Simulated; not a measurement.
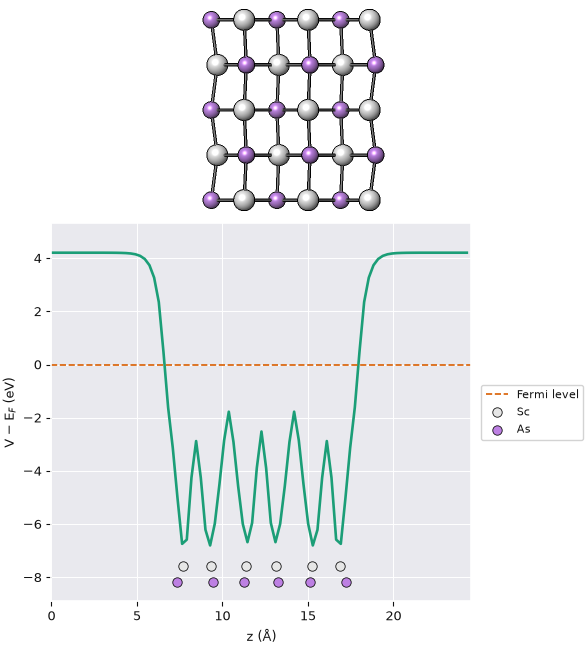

Plane-averaged electrostatic potential energy of an electron across the slab; circles at the bottom mark the heights of the atoms (positions after relaxation). The structure is drawn too.

The material is a (110) slab cut from ScAs (Fm-3m), ended by ScAs planes, 12 atoms in the cell; a = 3.83 Å, b = 5.41 Å, c = 24.56 Å, α = 90.00°, β = 90.00°, γ = 90.00°.

DFT PBEsol, scalar-relativistic, plane waves, PAW, no spin polarisation, 9×7×1 k mesh.

Question: Read off the work function of each face.

Answer: The work function is 4.21 eV, the same on both faces. The two vacuum levels agree, so the slab has no net dipole along its normal.

Question: How thick are slab and vacuum?

Answer: The outermost atoms are 9.9 Å apart, which leaves 14.7 Å of vacuum in a cell 24.6 Å high.

The PBEsol relaxation behind this (12 atoms in its input) took 8.2 min on one thread (processor not recorded). The program was a development build.
